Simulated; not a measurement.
# PtRh: energies, forces and stress near the listed structure

A set of self-consistent runs on PtRh under further strains and shifts, distortions that keep the symmetry, other functionals, to map its energy surface near the listed cell.

Computed with an electronic-structure code (DFT PBEsol, scalar-relativistic, plane waves, PAW, unless a step's input says otherwise).

1 further run of the same task is left out (it didn't finish).

## 1. The structure to begin with

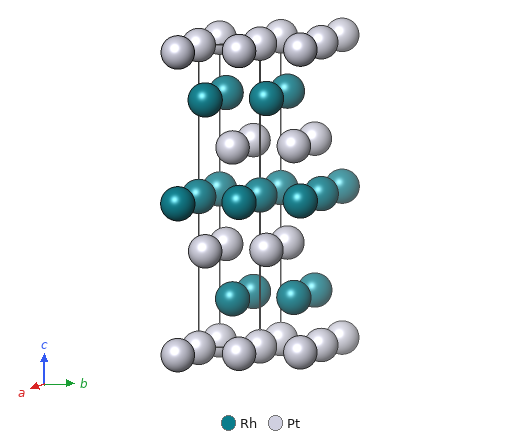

Start, viewed slightly off an axis; rhodium blue, platinum light grey. 2×2×1 cells are drawn. Atoms on the faces are drawn again on the opposite ones. The cell drawn here is the conventional one.

Structure file:

```cif
data_structure
_symmetry_space_group_name_H-M 'P 1'
_symmetry_Int_Tables_number 1
_cell_length_a 4.7477
_cell_length_b 4.7477
_cell_length_c 4.7477
_cell_angle_alpha 33.551
_cell_angle_beta 33.551
_cell_angle_gamma 33.551
_cell_volume 29.11
loop_
_atom_site_label
_atom_site_type_symbol
_atom_site_fract_x
_atom_site_fract_y
_atom_site_fract_z
_atom_site_occupancy
Rh1 Rh 0.50000 0.50000 0.50000 1
Pt1 Pt 0.00000 0.00000 0.00000 1
```

The structure comes from the Materials Project (structure only).

## 2. A change within the space group

Against the listed cell: strain xx, yy, zz, yz, xz, xy = +1.7, +1.7, -7.3, +0.0, +0.0, +0.0 %.

Input file input.yaml:

```yaml
crystal:
  lattice:
    - [1.3932399282, 0.8043874476, 4.1484449636]
    - [-1.3932399282, 0.8043874476, 4.1484449636]
    - [0.0, -1.6087748951, 4.1484449636]
  atoms:
    - { symbol: Rh, position: [0.5, 0.5, 0.5] }
    - { symbol: Pt, position: [0.0, 0.0, 0.0] }
basis:
  ecutwfc: 420
kpoints:
  mp_grid: { grid: [18, 18, 18] }
hamiltonian:
  xc: pbesol
scf:
  occupations: { method: gaussian, width: 0.1 }
output:
  forces: true
  stress: true
  eigenvalues: true
  populations: true
```

Command:

```
dft run input.yaml --threads 1 --pin off --max-ram 1331MiB --backend cpu --events-out ev --progress --plain --runs-dir out
```

Output:

```text
Warning: RAYON_NUM_THREADS=1 ignored (pool sized by the plan → 1); use --threads N
basis.fft_grid_basis auto: the FFT boxes are laid along the combinations [[1, 0, -1], [0, 1, -1], [0, 0, 1]] of the cell's own vectors, 2.786, 2.786 and 4.449 Å long. The dense box has 20×20×30 points. Along the cell's own vectors, as sized, it would have 30×30×30, 2.25 times as many. Of the 12 symmetry operations that the crystal satisfies within crystal.symmetry.tolerance (time reversal apart; of a slab, those that keep its plane) the dense box along the cell's own vectors carries 12, and the one as laid loses 8 of those. basis.fft_grid_basis: typed keeps the cell's own vectors: state it where this run's energies or levels are differenced outside the engine with another run's, or held beside a run that keeps those vectors.
Engine: dft, x86_64-unknown-linux-gnu
Pseudopotentials: kind: paw
Pseudopotential: Rh, paw, valence charge 17, recommended cutoff 420 eV (normal), Rh.paw
Pseudopotential: Pt, paw, valence charge 18, recommended cutoff 420 eV (normal), Pt.paw
Functional definition: PBEsol
  exchange = pbesol_x
  correlation = pbesol_c
Crystal: 2 atoms, lattice volume = 27.895 Å³
Basis set: ecut = 420 eV, 547 PW (Γ), FFT grids on a1−a3, a2−a3, a3, exchange–correlation on 40×40×60 points (8 copies of the dense FFT grid, shifted against one another)
Bands: 22, of which v1, the nominal top of the filled ones, is band 18 counted from 1 (17 counted from 0)
Symmetry: 12 space group operations
Space group: R-3m (ITA 166), of the structure as read, at distance tolerance 3.0e-5 Å
k-points: 580 of 5832
Non-local potential: Rh, projectors of the file, l = 0: 3, l = 1: 2, l = 2: 2, l = 3: 1
Non-local potential: Pt, projectors of the file, l = 0: 3, l = 1: 2, l = 2: 2, l = 3: 1
PAW form: soft (Blöchl's): semilocal exchange-correlation on the pseudo side does not see the compensation charge
PAW frozen core: Rh, regenerated for the run's functional, and the local potential with it (the file was generated under x = pbe(κ = 0.804, μ = 0.2195149727645171), c = pbe(β = 0.06672455060314922))
PAW frozen core: Pt, regenerated for the run's functional, and the local potential with it (the file was generated under x = pbe(κ = 0.804, μ = 0.2195149727645171), c = pbe(β = 0.06672455060314922))
PAW one-centre angular grid: Rh, 590 points (default); XC on 64 Gauss nodes
PAW one-centre angular grid: Pt, 590 points (default); XC on 64 Gauss nodes
Initial density: superposition of atomic densities (neutral atoms: chi_scale 0, normalization atom), corrected by the library's trained network
Initial wavefunctions: pseudopotential atomic-orbital guess
Functional: x = pbesol(κ = 0.804, μ = 0.12345679012345678), c = pbesol(β = 0.046)
SCF iter   1: F=—  HF=-18722.415375 eV  |F-HF|=—  |Δ(HF+E_count)|=         —  Δρ=9.85e-3  dr2=2.27e-2  ethr=1.77e-3  ⟨swp⟩=5.0  Hψ=50987  notcnv=0
preconditioner: auto → Kerker (q_TF=auto, 2.833 Å⁻¹)  [metal: Δε(μ)=0.002 eV  Ē_g=9.690 eV  σ=0.100 eV  W_gap=0.01  n_scr=14 (ndim 8)  ℏωp=30.6 eV  f_vac=0.000  D(μ)=2.70/eV (n_scr^D=28)]
SCF iter   2: F=—  HF=-18722.413310 eV  |F-HF|=—  |Δ(HF+E_count)|=   2.06e-3  Δρ=4.44e-3  dr2=4.53e-3  ethr=6.49e-5  ⟨swp⟩=1.8  Hψ=20290  notcnv=0
SCF iter   3: F=—  HF=-18722.412324 eV  |F-HF|=—  |Δ(HF+E_count)|=   9.86e-4  Δρ=7.69e-4  dr2=6.65e-5  ethr=1.29e-5  ⟨swp⟩=2.0  Hψ=17083  notcnv=0
SCF iter   4: F=—  HF=-18722.412319 eV  |F-HF|=—  |Δ(HF+E_count)|=   5.39e-6  Δρ=1.46e-4  dr2=8.19e-6  ethr=1.90e-7  ⟨swp⟩=2.5  Hψ=21425  notcnv=0
SCF iter   5: F=—  HF=-18722.412318 eV  |F-HF|=—  |Δ(HF+E_count)|=   1.08e-6  Δρ=5.77e-5  dr2=3.10e-7  ethr=2.34e-8  ⟨swp⟩=1.0  Hψ=12680  notcnv=0
SCF iter   6: F=-18722.412318 eV  HF=-18722.412318 eV  |F-HF|=4.89e-8  |Δ(HF+E_count)|=   6.61e-8  Δρ=1.33e-5  dr2=6.86e-8  ethr=2.86e-10  ⟨swp⟩=4.7  Hψ=44860  notcnv=0
SCF 1 converged in 6 iterations: F = -18722.412318 eV  dr2 = 6.86e-8
SCF converged after 6 iterations
Free energy (F): -18722.412318 eV
Harris-Foulkes:  -18722.412318 eV  (|F-HF|=4.89e-8)
Internal energy: -18722.398359 eV  (E = F + TS)
E sigma→0 (E₀):  -18722.405338 eV
Entropy (-TS):   -0.013958 eV (-6.979 meV/atom)
Fermi energy:    23.777948 eV
--- Per-component energies (eV) ---
  E_band       = -189.526563
  E_kinetic    = 1214.576009
  E_local      = -2954.761753  (includes V_loc(G=0)·N_el)
  E_nonlocal   = 559.522490
  E_hartree    = 1068.422936
  E_xc         = -482.328827
  E_vxc        = -582.200016  (∫ρ·V_xc dr)
  E_paw        = -12840.619001  (= ΣΔE_a)
  E_vpaw       = -563.511063  (= ΣTr[D̂ρ^β])
  E_aug_tail   = 0.001002  (compensation charges beyond the density's cutoff)
  E_ewald      = -5287.774396
  E_core_change = 0.563181  (= ΣΔE_core)
  E_smearing   = -0.013958  (= −TS)
  E_closure    = -0.000000  (closes the sum)
  Σ components = -18722.412318   (vs F -18722.412318, Δ=0.00e0)
--- Forces (eV/Å), atoms counted from 1 ---
  atom   1  Rh    -0.00000000     0.00000000     0.00000000
  atom   2  Pt    -0.00000000    -0.00000000     0.00000000
  max |Σ_I F_I| component: 6.73e-29 eV/Å
--- Stress (GPa, compression-positive) ---
        0.293037      -0.000000       0.000000
       -0.000000       0.293037       0.000000
        0.000000       0.000000      29.869024
  P = ⅓ Tr σ = 10.1517 GPa (101.517 kbar)
--- Band table (eV; the first three rows and the last of 580) ---
  k-point 0: bands = ["-75.1051", "-54.8653", "-29.4395", "-29.0690", "-29.0690", "-22.8646", "-22.5313", "-22.5313", "13.9585", "16.8226", "19.3708", "19.3708", "19.9325", "19.9325", "21.0273", "22.5976", "22.5976", "24.4344", "24.4344", "24.6806", "32.7986", "37.5986"]
  k-point 1: bands = ["-75.1045", "-54.8638", "-29.4376", "-29.0796", "-29.0716", "-22.8641", "-22.5436", "-22.5343", "14.0729", "16.9042", "19.3200", "19.4329", "19.8612", "19.9848", "21.0590", "22.5366", "22.6241", "23.5106", "24.3848", "25.7050", "32.7754", "37.7778"]
  k-point 2: bands = ["-75.1027", "-54.8597", "-29.4321", "-29.1100", "-29.0791", "-22.8624", "-22.5789", "-22.5429", "14.4081", "17.1396", "19.1777", "19.6064", "19.6682", "20.1441", "21.1438", "22.3671", "22.6068", "22.7062", "24.2428", "26.8974", "32.7426", "38.2230"]
  k-point 579: bands = ["-75.1050", "-54.8659", "-29.4188", "-29.0686", "-29.0686", "-22.9019", "-22.5329", "-22.5329", "15.4451", "17.5979", "19.7203", "20.0040", "20.0040", "20.6213", "21.1042", "21.1042", "21.7912", "21.7912", "22.5476", "22.5476", "38.6047", "39.0140"]
--- Löwdin populations: 2 sites ---
  site symbol       q [e]
     0     Rh     16.9730
     1     Pt     17.7627
  spilling = 0.007551 (of n_electrons = 35.000000)
```

It took 21 s on 1 thread of an x86-64 CPU, shared host; peak memory 0.6 GiB.

Per atom:

```csv
atom,Löwdin electrons
Rh1,16.97
Pt2,17.76
```

The Löwdin counts miss 0.26 of the 35 electrons, which the atomic orbitals do not span, so they are no charges.

## 3. Another functional, on a distorted cell: LDA

Against the listed cell: strain xx, yy, zz, yz, xz, xy = -2.6, -2.6, -1.1, +0.0, +0.0, +0.0 %.

Changes to input.yaml since step 2:

```diff
@@ -2,5 +2,5 @@
   lattice:
-    - [1.3932399282, 0.8043874476, 4.1484449636]
-    - [-1.3932399282, 0.8043874476, 4.1484449636]
-    - [0.0, -1.6087748951, 4.1484449636]
+    - [1.3346064747, 0.7705354075, 4.4269118553]
+    - [-1.3346064747, 0.7705354075, 4.4269118553]
+    - [0.0, -1.5410708148, 4.4269118553]
   atoms:
@@ -13,3 +13,3 @@
 hamiltonian:
-  xc: pbesol
+  xc: lda
 scf:
```

Command:

```
dft run input.yaml --threads 1 --pin off --max-ram 1331MiB --backend cpu --events-out ev --progress --plain --runs-dir out
```

Output:

```text
Warning: RAYON_NUM_THREADS=1 ignored (pool sized by the plan → 1); use --threads N
basis.fft_grid_basis auto: the FFT boxes are laid along the combinations [[1, 0, -1], [0, 1, -1], [0, 0, 1]] of the cell's own vectors, 2.669, 2.669 and 4.687 Å long. The dense box has 18×18×32 points. Along the cell's own vectors, as sized, it would have 32×32×32, 3.16 times as many. Of the 12 symmetry operations that the crystal satisfies within crystal.symmetry.tolerance (time reversal apart; of a slab, those that keep its plane) the dense box along the cell's own vectors carries 12, and the one as laid loses 8 of those. basis.fft_grid_basis: typed keeps the cell's own vectors: state it where this run's energies or levels are differenced outside the engine with another run's, or held beside a run that keeps those vectors.
Engine: dft, x86_64-unknown-linux-gnu
Pseudopotentials: kind: paw
Pseudopotential: Rh, paw, valence charge 17, recommended cutoff 420 eV (normal), Rh.paw
Pseudopotential: Pt, paw, valence charge 18, recommended cutoff 420 eV (normal), Pt.paw
Functional definition: SPW92
  exchange = slater_x
  correlation = pw_c
Crystal: 2 atoms, lattice volume = 27.315 Å³
Basis set: ecut = 420 eV, 537 PW (Γ), FFT grids on a1−a3, a2−a3, a3
Bands: 22, of which v1, the nominal top of the filled ones, is band 18 counted from 1 (17 counted from 0)
Symmetry: 12 space group operations
Space group: R-3m (ITA 166), of the structure as read, at distance tolerance 3.0e-5 Å
k-points: 580 of 5832
Non-local potential: Rh, projectors of the file, l = 0: 3, l = 1: 2, l = 2: 2, l = 3: 1
Non-local potential: Pt, projectors of the file, l = 0: 3, l = 1: 2, l = 2: 2, l = 3: 1
PAW form: soft (Blöchl's): semilocal exchange-correlation on the pseudo side does not see the compensation charge
PAW frozen core: Rh, regenerated for the run's functional, and the local potential with it (the file was generated under x = pbe(κ = 0.804, μ = 0.2195149727645171), c = pbe(β = 0.06672455060314922))
PAW frozen core: Pt, regenerated for the run's functional, and the local potential with it (the file was generated under x = pbe(κ = 0.804, μ = 0.2195149727645171), c = pbe(β = 0.06672455060314922))
PAW one-centre angular grid: Rh, 590 points (default); XC on 64 Gauss nodes
PAW one-centre angular grid: Pt, 590 points (default); XC on 64 Gauss nodes
Initial density: superposition of atomic densities (neutral atoms: chi_scale 0, normalization atom), corrected by the library's trained network
Initial wavefunctions: pseudopotential atomic-orbital guess
Functional: x = slater, c = lda
SCF iter   1: F=—  HF=-18523.624742 eV  |F-HF|=—  |Δ(HF+E_count)|=         —  Δρ=9.42e-3  dr2=1.32e-2  ethr=1.77e-3  ⟨swp⟩=5.0  Hψ=51543  notcnv=0
preconditioner: auto → Kerker (q_TF=auto, 2.843 Å⁻¹)  [metal: Δε(μ)=0.002 eV  Ē_g=9.910 eV  σ=0.100 eV  W_gap=0.01  n_scr=10 (ndim 8)  ℏωp=31.0 eV  f_vac=0.000  D(μ)=2.90/eV (n_scr^D=36)]
SCF iter   2: F=—  HF=-18523.623419 eV  |F-HF|=—  |Δ(HF+E_count)|=   1.32e-3  Δρ=4.74e-3  dr2=2.79e-3  ethr=3.76e-5  ⟨swp⟩=1.9  Hψ=20729  notcnv=0
SCF iter   3: F=—  HF=-18523.622588 eV  |F-HF|=—  |Δ(HF+E_count)|=   8.31e-4  Δρ=5.84e-4  dr2=2.45e-5  ethr=7.96e-6  ⟨swp⟩=2.0  Hψ=17533  notcnv=0
SCF iter   4: F=—  HF=-18523.622585 eV  |F-HF|=—  |Δ(HF+E_count)|=   2.65e-6  Δρ=6.99e-5  dr2=5.00e-7  ethr=6.99e-8  ⟨swp⟩=2.4  Hψ=19980  notcnv=0
iter 5 did not close the SCF: its close was put off for the readings that it lacked (scf_convergence_deferred on its scf_iter line)
SCF iter   5: F=-18523.622585 eV  HF=-18523.622585 eV  |F-HF|=2.70e-8  |Δ(HF+E_count)|=   6.01e-8  Δρ=1.36e-5  dr2=4.21e-8  ethr=1.43e-9  ⟨swp⟩=2.2  Hψ=16048  notcnv=0
SCF iter   6: F=-18523.622585 eV  HF=-18523.622585 eV  |F-HF|=1.44e-9  |Δ(HF+E_count)|=   4.46e-9  Δρ=3.37e-6  dr2=2.48e-9  ethr=1.20e-10  ⟨swp⟩=2.6  Hψ=43369  notcnv=0
SCF 1 converged in 6 iterations: F = -18523.622585 eV  dr2 = 2.48e-9
SCF converged after 6 iterations
Free energy (F): -18523.622585 eV
Harris-Foulkes:  -18523.622585 eV  (|F-HF|=1.44e-9)
Internal energy: -18523.608120 eV  (E = F + TS)
E sigma→0 (E₀):  -18523.615352 eV
Entropy (-TS):   -0.014466 eV (-7.233 meV/atom)
Fermi energy:    24.312688 eV
--- Per-component energies (eV) ---
  E_band       = -175.974201
  E_kinetic    = 1216.372798
  E_local      = -2900.299220  (includes V_loc(G=0)·N_el)
  E_nonlocal   = 567.190958
  E_hartree    = 1047.037751
  E_xc         = -483.075236
  E_vxc        = -583.598538  (∫ρ·V_xc dr)
  E_paw        = -12641.916088  (= ΣΔE_a)
  E_vpaw       = -569.715910  (= ΣTr[D̂ρ^β])
  E_aug_tail   = 0.000899  (compensation charges beyond the density's cutoff)
  E_ewald      = -5330.006334
  E_core_change = 1.086352  (= ΣΔE_core)
  E_smearing   = -0.014466  (= −TS)
  E_closure    = 0.000000  (closes the sum)
  Σ components = -18523.622585   (vs F -18523.622585, Δ=0.00e0)
--- Forces (eV/Å), atoms counted from 1 ---
  atom   1  Rh     0.00000000     0.00000000     0.00000000
  atom   2  Pt     0.00000000     0.00000000     0.00000000
  max |Σ_I F_I| component: 4.21e-30 eV/Å
--- Stress (GPa, compression-positive) ---
       10.500440       0.000000       0.000000
        0.000000      10.500440      -0.000000
        0.000000      -0.000000       3.594180
  P = ⅓ Tr σ = 8.1984 GPa (81.984 kbar)
--- Band table (eV; the first three rows and the last of 580) ---
  k-point 0: bands = ["-74.8636", "-54.3346", "-29.0135", "-28.7243", "-28.7243", "-22.2811", "-21.9689", "-21.9689", "14.0952", "17.0708", "19.9404", "19.9404", "20.4488", "20.8718", "20.8718", "22.8678", "22.8678", "23.9909", "24.6182", "24.6182", "31.7362", "38.8027"]
  k-point 1: bands = ["-74.8625", "-54.3321", "-29.0109", "-28.7412", "-28.7284", "-22.2792", "-21.9880", "-21.9734", "14.2239", "17.1677", "19.8617", "20.0314", "20.4993", "20.7817", "20.9266", "22.7565", "22.8863", "23.2424", "24.5751", "25.5115", "31.7204", "39.0183"]
  k-point 2: bands = ["-74.8591", "-54.3249", "-29.0035", "-28.7896", "-28.7401", "-22.2737", "-22.0426", "-21.9864", "14.5987", "17.4439", "19.6493", "20.2964", "20.4741", "20.7003", "21.0798", "22.2202", "22.6806", "22.9529", "24.4525", "26.7111", "31.7084", "39.5848"]
  k-point 579: bands = ["-74.8636", "-54.3349", "-28.9997", "-28.7241", "-28.7241", "-22.3071", "-21.9695", "-21.9695", "15.1848", "17.6957", "19.6562", "20.1939", "20.1939", "20.5675", "21.4905", "21.4905", "22.6498", "22.6498", "23.4715", "23.4715", "38.2413", "38.6723"]
--- Löwdin populations: 2 sites ---
  site symbol       q [e]
     0     Rh     16.9635
     1     Pt     17.7684
  spilling = 0.007659 (of n_electrons = 35.000000)
```

It took 20 s on 1 thread of an x86-64 CPU, shared host; peak memory 0.58 GiB.

By site:

```csv
atom,Löwdin electrons
Rh1,16.96
Pt2,17.77
```

The Löwdin counts miss 0.27 of the 35 electrons, which the atomic orbitals do not span, so they are no charges.

(Part 1 of 2 ends here.)
